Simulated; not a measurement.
**A series of single points on NbRu**

System: NbRu (2 atoms in the cell).
Method: Kohn-Sham DFT of a periodic cell, PBEsol, all-electron LAPW, scalar-relativistic, no spin polarisation.

The 5 runs differ only in the geometry, by a strain of the cell at fixed fractional positions. Against run 3, the strain is εxy = η. The structure derives from a Materials Project entry.

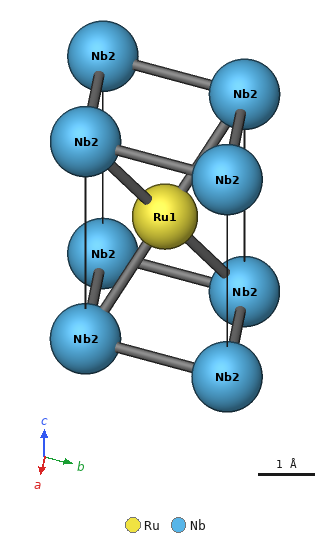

Figure 1. The structure of run 3 (ball-and-stick view of the cell of the calculation, seen at an oblique angle; atoms are numbered from 1 in the order of the input).

## Input of run 3
```yaml
crystal:
  lattice:
    - [2.328933252, -1.637125, 0.0]
    - [2.328933252, 1.637125, 0.0]
    - [-0.0144865691, 0.0, 4.2370870204]
  atoms:
    - { symbol: Ru, position: [0.5, 0.5, 0.5] }
    - { symbol: Nb, position: [0.0, 0.0, 0.0] }
kpoints:
  mp_grid: { grid: [10, 10, 6] }
scf:
  occupations: { method: fermi_dirac, width: 0.05 }
hamiltonian:
  xc: pbesol
  pseudopotentials: { kind: all_electron, lapw: { basis_error: 0.001 } }
output:
  forces: true
  stress: true
  eigenvalues: true
```

Command:
```bash
dft run input.yaml --threads 1 --pin off --max-ram 3072MiB --backend cpu --events-out ev --progress --plain --runs-dir out
```

Run 4 differs from it as follows:
```diff
-    - [2.328933252, -1.637125, 0.0]
-    - [2.328933252, 1.637125, 0.0]
-    - [-0.0144865691, 0.0, 4.2370870204]
+    - [2.312562002, -1.6138356675, 0.0]
+    - [2.345304502, 1.6604143325, 0.0]
+    - [-0.0144865691, -0.0001448657, 4.2370870204]
```

## Results, with one run withheld

```csv
run,strain parameter η (%),"free energy per atom, from the lowest run given (meV)",pressure (GPa)
1,−2.0000,6.54,−9.97
2,−1.0000,1.64,−10.16
3,0.0000,0.00,−10.23
4,1.0000,?,?
5,2.0000,6.54,−9.97
```

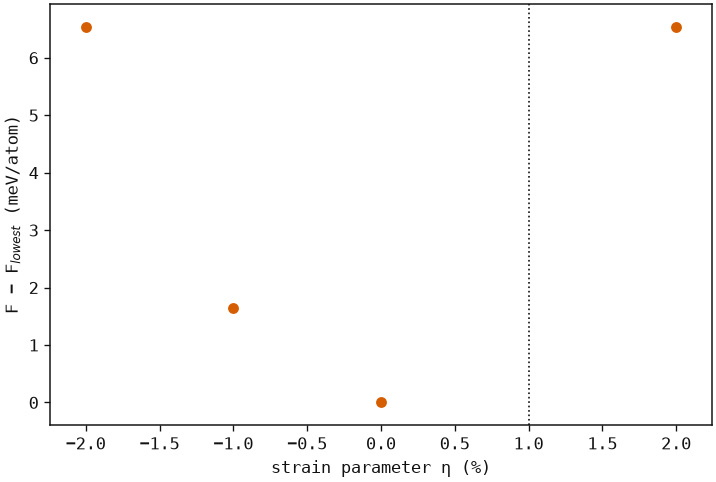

Figure 2. Free energy per atom of the runs given; the dotted line marks run 4.

What should run 4 give?

A quadratic polynomial in the coordinate, fitted to the 4 runs given, misses them by under 0.01 meV per atom. With x = η + 0.2500, it reads F = 0.10443 − 0.81764 x + 1.6345 x² (meV per atom). At run 4 it gives 1.64 meV per atom, and the run itself gives 1.64. The fit has its minimum at η = 0.0001 %.

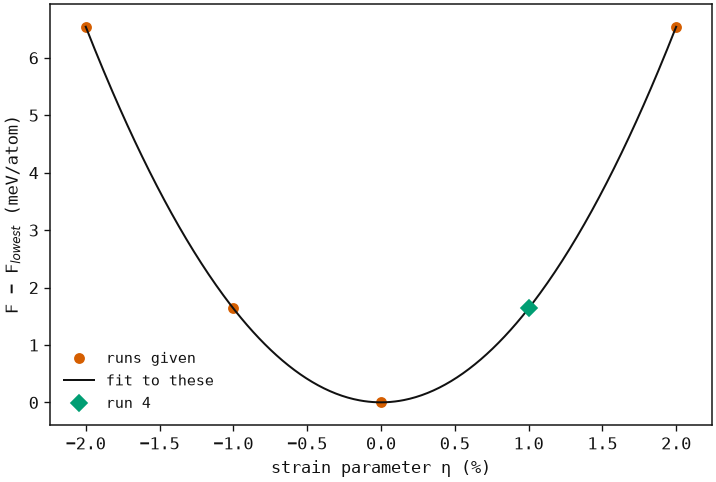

Figure 3. The fit and the withheld run.

## Output, shortened to warnings, some set-up lines, iterations and results (run 4)
```
Basis set: ecut = 263.16842305350485 eV, 313 PW (Γ), exchange–correlation at level 2
Symmetry: 2 space group operations
k-points: 304 of 600
Initial density: superposition of atomic densities (chi_scale 0.1, normalization cell, long waves kept (reshape's long-wave potential 0.00 eV rms))
[...]
SCF iter   1: F=—  HF=-227123.178172 eV  |F-HF|=—  |Δ(HF+E_count)|=         —  Δρ=5.49e-2  dr2=6.89e-1  ethr=1.25e-3  ⟨swp⟩=2.1  Hψ=62448  notcnv=0
SCF iter   2: F=—  HF=-227122.628761 eV  |F-HF|=—  |Δ(HF+E_count)|=   5.49e-1  Δρ=6.48e-2  dr2=3.72e0  ethr=1.25e-3  ⟨swp⟩=2.1  Hψ=31638  notcnv=0
SCF iter   3: F=—  HF=-227122.151116 eV  |F-HF|=—  |Δ(HF+E_count)|=   4.78e-1  Δρ=2.85e-2  dr2=3.62e-1  ethr=1.25e-3  ⟨swp⟩=2.0  Hψ=28288  notcnv=0
SCF iter   4: F=—  HF=-227122.021690 eV  |F-HF|=—  |Δ(HF+E_count)|=   1.29e-1  Δρ=1.57e-2  dr2=7.43e-2  ethr=6.59e-4  ⟨swp⟩=2.0  Hψ=27297  notcnv=0
SCF iter   5: F=—  HF=-227121.998003 eV  |F-HF|=—  |Δ(HF+E_count)|=         —  Δρ=4.72e-3  dr2=7.85e-3  ethr=1.35e-4  ⟨swp⟩=2.0  Hψ=30781  notcnv=0
SCF iter   6: F=—  HF=-227121.996852 eV  |F-HF|=—  |Δ(HF+E_count)|=   1.15e-3  Δρ=1.18e-3  dr2=6.24e-4  ethr=1.14e-6  ⟨swp⟩=2.0  Hψ=50803  notcnv=0
SCF iter   7: F=—  HF=-227121.996859 eV  |F-HF|=—  |Δ(HF+E_count)|=   6.76e-6  Δρ=4.33e-4  dr2=1.21e-4  ethr=1.14e-6  ⟨swp⟩=2.0  Hψ=30113  notcnv=0
SCF iter   8: F=—  HF=-227121.996852 eV  |F-HF|=—  |Δ(HF+E_count)|=   6.72e-6  Δρ=1.91e-4  dr2=3.60e-5  ethr=2.20e-7  ⟨swp⟩=2.0  Hψ=30113  notcnv=0
SCF iter   9: F=—  HF=-227121.996846 eV  |F-HF|=—  |Δ(HF+E_count)|=   6.62e-6  Δρ=3.20e-5  dr2=6.35e-7  ethr=6.55e-8  ⟨swp⟩=2.0  Hψ=30113  notcnv=0
SCF iter  10: F=—  HF=-227121.996846 eV  |F-HF|=—  |Δ(HF+E_count)|=   2.18e-7  Δρ=1.29e-5  dr2=1.06e-7  ethr=1.15e-9  ⟨swp⟩=2.0  Hψ=30115  notcnv=0
SCF iter  11: F=-227121.996846 eV  HF=-227121.996846 eV  |F-HF|=2.63e-8  |Δ(HF+E_count)|=   3.56e-8  Δρ=3.94e-6  dr2=1.43e-8  ethr=1.92e-10  ⟨swp⟩=2.0  Hψ=30113  notcnv=0
SCF 1 converged in 11 iterations: F = -227121.996846 eV  dr2 = 1.43e-8
SCF converged after 11 iterations
Free energy (F): -227121.996846 eV
Harris-Foulkes:  -227121.996846 eV  (|F-HF|=2.63e-8)
Internal energy: -227121.978165 eV  (E = F + TS)
E sigma→0 (E₀):  -227121.987505 eV
Entropy (-TS):   -0.018681 eV (-9.340 meV/atom)
Fermi energy:    21.965635 eV
--- Per-component energies (eV) ---
  E_band       = -6203.498964
  E_kinetic    = 235603.788027
  E_xc         = -6759.913295
  E_electrostatic = -455965.852897  (all electrons and nuclei)
  E_smearing   = -0.018681  (= −TS)
  E_closure    = 0.000000  (closes the sum)
  E_atoms      = -227100.850426  (free atoms, spherical and without spin; not in F)
  Σ components = -227121.996846   (vs F -227121.996846, Δ=0.00e0)
  Basis errors (estimates in eV, not in F): energy 2.6e-4 per atom: plane waves 2.2e-4 (1.2e-4 summed), levels above the bands 8.7e-70, relativity 1.9e-8, radial functions 3.2e-5, core shells 1.5e-6; eigenvalues (radial functions only) 1.4e-6; not estimated: angular momenta, meshes, grids; target …
--- Forces (eV/Å), atoms counted from 1 ---
  atom   1  Ru     0.00000000     0.00000000     0.00000000
  atom   2  Nb     0.00000000     0.00000000     0.00000000
  max |Σ_I F_I| component: 0.00e0 eV/Å
--- Stress (GPa, compression-positive) ---
      -10.377282      -1.721877       0.217586
       -1.721877      -9.787340       0.010021
        0.217586       0.010021     -10.321109
  P = ⅓ Tr σ = -10.1619 GPa (-101.619 kbar)
```

Timing: 5 timed runs behind this (PBEsol single point; inputs of 2 atoms) took 2 to 3.4 min of wall time each (median 3.2 min), on one thread of Intel Xeon at 2.5 GHz (Skylake/Cascade Lake). The hosts were shared, so the times are rough. The program was a development build.
